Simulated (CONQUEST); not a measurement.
Run report: Cu2O, single-point calculation

Cu2O (6 atoms in the cell), computed with Kohn-Sham DFT of a periodic cell, PBE, PseudoDojo NC PBE, no spin polarisation (CONQUEST 1.3).

The structure derives from an entry of the Crystallography Open Database.

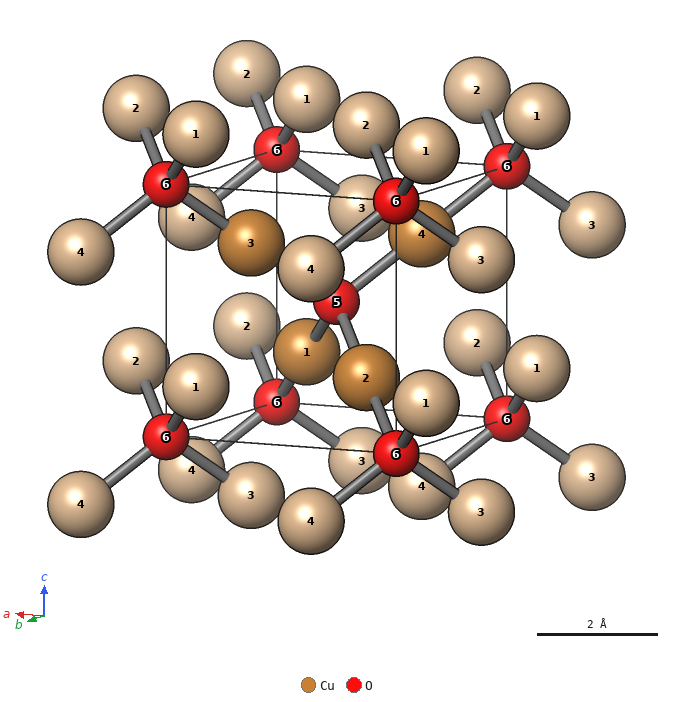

The structure (ball-and-stick view of the cell of the calculation, seen at an oblique angle; neighbours outside the cell are drawn fainter; atoms are numbered from 1 in the order of the input). Near neighbours in the crystal (not all of them lie inside the picture): Cu has 2 O at 1.84 Å; O has 4 Cu at 1.84 Å.

### Results in brief

```tsv
quantity	value
outcome	converged
space group (tolerance 0.01 Å)	Pn-3m (224)
electrons treated	88
free energy	−21533.0311 eV
Fermi energy	−4.236 eV
gap on the k-point mesh	0.51 eV
pressure	5.02 GPa
largest force (length of the vector)	under 0.001 eV/Å
hardware	1 thread of Intel Xeon @ 2.50GHz (Skylake/Cascade Lake), 16 GiB of memory available, shared host
wall time	88 s
peak memory	0.96 GiB
```

### Remarks

Points of doubt noted for this run: small atomic basis. The cell is under a pressure of 5.0 GPa at this level, so it is not at its volume of zero pressure.

### Input
```
IO.Title Cu2O
IO.Coordinates coords.dat
IO.FractionalAtomicCoords T
IO.Iprint 2
IO.Iprint_init 1
General.NumberOfSpecies 2
General.PseudopotentialType hamann
AtomMove.TypeOfRun static
AtomMove.FullStress T
Grid.GridCutoff 150
DM.SolutionMethod diagon
Diag.MPMesh T
Diag.GammaCentred T
Diag.MPMeshX 5
Diag.MPMeshY 5
Diag.MPMeshZ 5
Diag.kT 0.00183747
minE.SCTolerance 1e-6
SC.MaxIters 100
IO.AtomChargeOutput T
%block ChemicalSpeciesLabel
1 63.550 Cu
2 16.000 O
%endblock
```

Launched with:
```bash
Conquest
```

### Log
```
Simulation cell dimensions:     8.0502 a0 x     8.0502 a0 x     8.0502 a0

      Atomic coordinates (a0)
         Atom         X         Y         Z  Species
            1    6.0377    2.0126    2.0126        1
            2    2.0126    6.0377    2.0126        1
            3    6.0377    6.0377    6.0377        1
            4    2.0126    2.0126    6.0377        1
            5    4.0251    4.0251    4.0251        2
            6    0.0000    0.0000    0.0000        2

         Monkhorst-Pack mesh:   5 x   5 x   5 gamma-centred
        This calculation includes non-local pseudopotentials,
         with a maximum core radius of      7.11619042

    Job title: Cu2O
    Job to be run: static calculation

    Ground state search:
      Support functions represented with PAO basis
      1:1 PAO to SF mapping
      Non-spin-polarised electrons
      Solving for the K matrix using diagonalisation
      Using Fermi-Dirac smearing

    Integration grid size:     48 x   48 x   48

    Integration grid spacing:  0.168 a0 x 0.168 a0 x 0.168 a0

    Number of species:  2
    --------------------------------------------------------
    |   #  mass (au)  Charge (e)  SF Rad (a0)  NSF  Label  |
    --------------------------------------------------------
    |   1     63.550      19.000        7.379   16  Cu     |
    |   2     16.000       6.000        5.199    8  O      |
    --------------------------------------------------------
          SCF tolerance:                 0.00000100
          SCF iterations:               100

    The functional used will be GGA PBE96

           radial cut-off to be used is taken to be max PAO cut-off radius for this species:    7.116190

           greatest ang. mom. for making density from PAOs:  2

           radial cut-off to be used is taken to be max PAO cut-off radius for this species:    4.914330

           greatest ang. mom. for making density from PAOs:  1
    Minimum blocs/proc is     1728. Maximum blocs/proc is     1728
    set_atom_dens: In set_atomic_density, electrons :      88.000000000000
 matrix_size & matrix_size_padH =           80          80

    Screened ion int: energy:    -682.817257487706 Ha

    new_SC_potl: Starting.  Tolerance:  0.10000E-05

    PulayMixSC: Starting Pulay mixing, A_up =  0.500 A_dn =  0.500
    PulayMixSC: Spin non-polarised calculation.
          Harris-Foulkes Energy            :      -791.524383022274378 Ha
          GroundState Energy (E-(1/2)TS)   :      -791.524390164320948 Ha
          Free Energy (E-TS)               :      -791.524397306367405 Ha
          DFT Total Energy                 :      -790.820019170417254 Ha
          Total number of electrons        :        88.000000000004917
    PulayMixSC: Pulay iteration     1 residual:              0.53855E-02
          Harris-Foulkes Energy            :      -791.434672161953358 Ha
          GroundState Energy (E-(1/2)TS)   :      -791.434675219520273 Ha
          Free Energy (E-TS)               :      -791.434678277087073 Ha
          DFT Total Energy                 :      -791.071248252528676 Ha
          Total number of electrons        :        88.000015432177193
    PulayMixSC: Pulay iteration     2 residual:              0.37977E-02
          Harris-Foulkes Energy            :      -791.326314549847666 Ha
          GroundState Energy (E-(1/2)TS)   :      -791.326316986504594 Ha
          Free Energy (E-TS)               :      -791.326319423161635 Ha
          DFT Total Energy                 :      -791.321557236492481 Ha
          Total number of electrons        :        88.000016045826840
    PulayMixSC: Pulay iteration     3 residual:              0.62955E-03
          Harris-Foulkes Energy            :      -791.324831517972939 Ha
          GroundState Energy (E-(1/2)TS)   :      -791.324834021764786 Ha
          Free Energy (E-TS)               :      -791.324836525556634 Ha
          DFT Total Energy                 :      -791.323349175119347 Ha
          Total number of electrons        :        88.000018762884096
    PulayMixSC: Pulay iteration     4 residual:              0.40843E-03
          Harris-Foulkes Energy            :      -791.324465080337859 Ha
          GroundState Energy (E-(1/2)TS)   :      -791.324467597330113 Ha
          Free Energy (E-TS)               :      -791.324470114322366 Ha
          DFT Total Energy                 :      -791.324001310729955 Ha
          Total number of electrons        :        88.000022237186897
    PulayMixSC: Pulay iteration     5 residual:              0.13949E-03
          Harris-Foulkes Energy            :      -791.324291612430670 Ha
          GroundState Energy (E-(1/2)TS)   :      -791.324294114891700 Ha
          Free Energy (E-TS)               :      -791.324296617352843 Ha
          DFT Total Energy                 :      -791.324290098774554 Ha
          Total number of electrons        :        88.000022065833264
    PulayMixSC: Pulay iteration     6 residual:              0.97656E-05
          Harris-Foulkes Energy            :      -791.324291201625101 Ha
          GroundState Energy (E-(1/2)TS)   :      -791.324293705668197 Ha
          Free Energy (E-TS)               :      -791.324296209711292 Ha
          DFT Total Energy                 :      -791.324290878829856 Ha
          Total number of electrons        :        88.000021987330641
    PulayMixSC: Pulay iteration     7 residual:              0.37800E-05
          Harris-Foulkes Energy            :      -791.324291056888910 Ha
          GroundState Energy (E-(1/2)TS)   :      -791.324293560461683 Ha
          Free Energy (E-TS)               :      -791.324296064034570 Ha
          DFT Total Energy                 :      -791.324291056976449 Ha
          Total number of electrons        :        88.000022183082564
    PulayMixSC: Pulay iteration     8 residual:              0.69404E-07
    PulayMixSC: Reached SCF tolerance of  0.69404E-07 after      8 iterations
      | Number of electrons      =        88.000022
      |* band energy as 2Tr[K.H] =      -117.628931652798087 Ha
      |  screened ion-ion energy =      -682.817257487706456 Ha
      |  Ha correction           =         4.974184129580920 Ha
      |  XC correction           =         4.147713891849997 Ha
      | GS Energy as E-(1/2)TS   =      -791.324293560461683 Ha
      | Free Energy as E-TS      =      -791.324296064034570 Ha
      |* Harris-Foulkes energy   =      -791.324291056888910 Ha
      |* DFT total energy        =      -791.324291056976449 Ha
      |  estimated accuracy      =         0.000000000087539 Ha

    force: Forces on atoms (Ha/a0)
    force:  Atom   X              Y              Z
    force:     1  -0.0000000000  -0.0000000000   0.0000000000
    force:     2  -0.0000000000  -0.0000000000  -0.0000000000
    force:     3  -0.0000000000  -0.0000000000  -0.0000000000
    force:     4  -0.0000000000  -0.0000000000  -0.0000000000
    force:     5   0.0000000000   0.0000000000   0.0000000000
    force:     6  -0.0000000000  -0.0000000000  -0.0000000000

    force: Maximum force :        0.00000000(Ha/a0) on atom         6 in z direction
    force: Force Residual:        0.00000000 Ha/a0
    force: Total stress:         -5.02023604     0.00000000     0.00000000 GPa
                             0.00000000    -5.02023604     0.00000000
                             0.00000000     0.00000000    -5.02023604
    force: Average pressure:      5.02023604 GPa

    force: Finished force
    get_E_and_F: Change in energy during last step of electronic optimisation:  0.14474E-06

    BIBLIOGRAPHY: Please consider citing the following references in the conquest.bib file

    CONQUEST:         Bowler2002pt, Miyazaki2004, Nakata2020
    Basis:            Bowler2019
    DM:               Bowler:2006xr
    Pseudopotentials: Hamann2013, Bowler2019
    XC functional:    Perdew1996
```

### File coords.dat
```
    8.0502332909     0.0000000000     0.0000000000
    0.0000000000     8.0502332909     0.0000000000
    0.0000000000     0.0000000000     8.0502332909
6
  0.7500000000   0.2500000000   0.2500000000 1 T T T
  0.2500000000   0.7500000000   0.2500000000 1 T T T
  0.7500000000   0.7500000000   0.7500000000 1 T T T
  0.2500000000   0.2500000000   0.7500000000 1 T T T
  0.5000000000   0.5000000000   0.5000000000 2 T T T
  0.0000000000   0.0000000000   0.0000000000 2 T T T
```

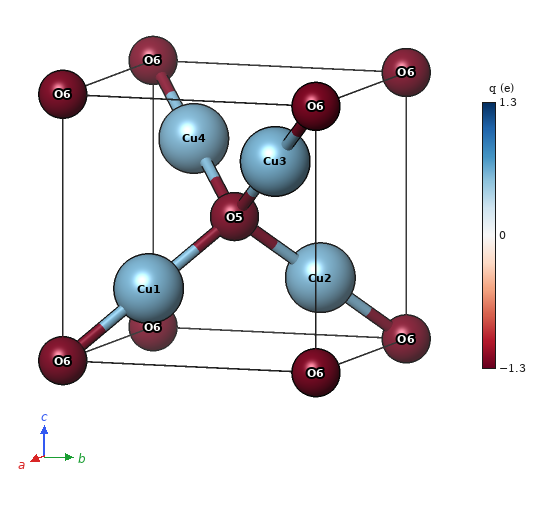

Mulliken charges, as the colour of each atom (ball-and-stick view of the cell of the calculation, seen slightly off an axis; atoms are numbered from 1 in the order of the input). By element: Cu +0.61 and O −1.21 e.
